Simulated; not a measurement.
Geometry relaxation of C48NO (part 1 of 5)

C48NO (slab, 50 atoms in the cell), computed with DFT PBE+D3(BJ), scalar-relativistic, plane waves, PAW, spin-polarised.

The structure derives from an entry of the Crystallography Open Database. The input holds or restrains some coordinates. It belongs to a series of runs on one base structure; here: 1 NO a cell, upright, over a hollow C-C-C site.

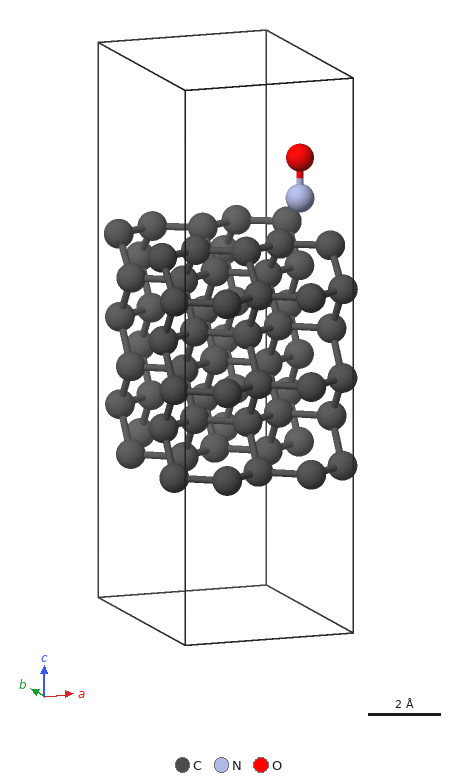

**Figure 1.** The starting structure (ball-and-stick view of the cell of the calculation, with the vacuum cut short, seen slightly off an axis). An atom can appear more than once, as a periodic image.

### Input
```yaml
crystal:
  lattice:
    - [5.0301999808, 0.0, 0.0]
    - [0.0, 7.1137770343, 0.0]
    - [0.0, 0.0, 25.447749976]
  atoms:
    - { symbol: C, position: [0.25, 0.5, 0.31436964] }
    - { symbol: C, position: [0.25, 0.0, 0.31436964] }
    - { symbol: C, position: [0.75, 0.5, 0.31436964] }
    - { symbol: C, position: [0.75, 0.0, 0.31436964] }
    - { symbol: C, position: [0.5, 0.625, 0.31436964] }
    - { symbol: C, position: [0.5, 0.125, 0.31436964] }
    - { symbol: C, position: [0.0, 0.625, 0.31436964] }
    - { symbol: C, position: [0.0, 0.125, 0.31436964] }
    - { symbol: C, position: [0.5, 0.75, 0.3637865825] }
    - { symbol: C, position: [0.5, 0.25, 0.3637865825] }
    - { symbol: C, position: [0.0, 0.75, 0.3637865825] }
    - { symbol: C, position: [0.0, 0.25, 0.3637865825] }
    - { symbol: C, position: [0.75, 0.875, 0.3637865825] }
    - { symbol: C, position: [0.75, 0.375, 0.3637865825] }
    - { symbol: C, position: [0.25, 0.875, 0.3637865825] }
    - { symbol: C, position: [0.25, 0.375, 0.3637865825] }
    - { symbol: C, position: [0.75, 0.0, 0.4132035249] }
    - { symbol: C, position: [0.75, 0.5, 0.4132035249] }
    - { symbol: C, position: [0.25, 0.0, 0.4132035249] }
    - { symbol: C, position: [0.25, 0.5, 0.4132035249] }
    - { symbol: C, position: [0.0, 0.125, 0.4132035249] }
    - { symbol: C, position: [0.0, 0.625, 0.4132035249] }
    - { symbol: C, position: [0.5, 0.125, 0.4132035249] }
    - { symbol: C, position: [0.5, 0.625, 0.4132035249] }
    - { symbol: C, position: [0.0, 0.2505611726, 0.4623615111] }
    - { symbol: C, position: [0.0, 0.7505611726, 0.4623615111] }
    - { symbol: C, position: [0.5, 0.2505611726, 0.4623615111] }
    - { symbol: C, position: [0.5, 0.7505611726, 0.4623615111] }
    - { symbol: C, position: [0.25, 0.3744388274, 0.4623615111] }
    - { symbol: C, position: [0.25, 0.8744388274, 0.4623615111] }
    - { symbol: C, position: [0.75, 0.3744388274, 0.4623615111] }
    - { symbol: C, position: [0.75, 0.8744388274, 0.4623615111] }
    - { symbol: C, position: [0.25, 0.5046180782, 0.5133197889] }
    - { symbol: C, position: [0.25, 0.0046180782, 0.5133197889] }
    - { symbol: C, position: [0.75, 0.5046180782, 0.5133197889] }
    - { symbol: C, position: [0.75, 0.0046180782, 0.5133197889] }
    - { symbol: C, position: [0.5, 0.6203819218, 0.5133197889] }
    - { symbol: C, position: [0.5, 0.1203819218, 0.5133197889] }
    - { symbol: C, position: [0.0, 0.6203819218, 0.5133197889] }
    - { symbol: C, position: [0.0, 0.1203819218, 0.5133197889] }
    - { symbol: C, position: [0.5, 0.7646741141, 0.5551716614] }
    - { symbol: C, position: [0.5, 0.2646741141, 0.5551716614] }
    - { symbol: C, position: [0.0, 0.7646741141, 0.5551716614] }
    - { symbol: C, position: [0.0, 0.2646741141, 0.5551716614] }
    - { symbol: C, position: [0.75, 0.8603258859, 0.5551716614] }
    - { symbol: C, position: [0.75, 0.3603258859, 0.5551716614] }
    - { symbol: C, position: [0.25, 0.8603258859, 0.5551716614] }
    - { symbol: C, position: [0.25, 0.3603258859, 0.5551716614] }
    - { symbol: "N", position: [0.75, 0.1298913714, 0.6192244755], spin: 1.0 }
    - { symbol: O, position: [0.75, 0.1298913714, 0.6648080733] }
basis:
  ecutwfc: 420
kpoints:
  mp_grid: { grid: [3, 2, 1] }
hamiltonian:
  xc: pbe
  dispersion: d3bj
scf:
  occupations: { method: gaussian, width: 0.05 }
output:
  forces: true
  eigenvalues: true
  populations: true
  write_density: true
  write_potential: true
  elf: true
  volumetric_format: npy
magnetization:
  spin_polarized: true
relax:
  adjacent_minimum: "off"
  f_tol: 0.04
  max_steps: 100
  constraints:
    - { sites: [0, 1, 2, 3, 4, 5, 6, 7, 8, 9, 10, 11, 12, 13, 14, 15, 16, 17, 18, 19, 20, 21, 22, 23] }
efield:
  axis: 3
  dipole_correction: true
  ramp_width: 0.04
```

Command:
```bash
dft run input.yaml --threads 4 --pin off --max-ram 12288MiB --backend cpu --events-out ev --progress --plain --runs-dir out
```

### The program's output
```
Engine: dft, x86_64-unknown-linux-gnu
Pseudopotentials: kind: paw
Pseudopotential: C, paw, valence charge 4, recommended cutoff 420 eV (normal), C.paw
Pseudopotential: N, paw, valence charge 5, recommended cutoff 420 eV (normal), N.paw
Pseudopotential: O, paw, valence charge 6, recommended cutoff 420 eV (normal), O.paw
Functional definition: PBE
  parameter kappa = 0.804
  parameter beta = 0.06672455060314922
  exchange = pbe_x(kappa = kappa, mu = beta*pi^2/3)
  correlation = pbe_c(beta = beta)
Crystal: 50 atoms, lattice volume = 910.615 Å³
Basis set: ecut = 420 eV, 17847 PW (Γ), exchange–correlation on 72×96×360 points (8 copies of the dense FFT grid, shifted against one another)
Bands: 152, of which v1, the nominal top of the filled ones, is band 102 counted from 1 (101 counted from 0)
Symmetry: 2 space group operations
k-points: 4 of 6
Non-local potential: C, projectors of the file, l = 0: 2, l = 1: 2, l = 2: 1
Non-local potential: N, projectors of the file, l = 0: 2, l = 1: 2, l = 2: 1
Non-local potential: O, projectors of the file, l = 0: 2, l = 1: 2, l = 2: 1
PAW form: soft (Blöchl's): semilocal exchange-correlation on the pseudo side does not see the compensation charge
PAW one-centre angular grid: C, 110 points (default); XC on 64 Gauss nodes
PAW one-centre angular grid: N, 110 points (default); XC on 64 Gauss nodes
PAW one-centre angular grid: O, 110 points (default); XC on 64 Gauss nodes
Starting moments: Σ|m| = 1 μB on 1 of 50 sites
Initial wavefunctions: pseudopotential atomic-orbital guess
Functional: x = pbe(κ = 0.804, μ = 0.2195149727645171), c = pbe(β = 0.06672455060314922)
```

Run time: the PBE+D3(BJ) relaxation behind this (50 atoms in its input) took 3 min on 4 threads of AMD EPYC 9R45 (Zen 5), with a peak memory of 3.1 GiB. The host was shared with other jobs. The program was a development build.
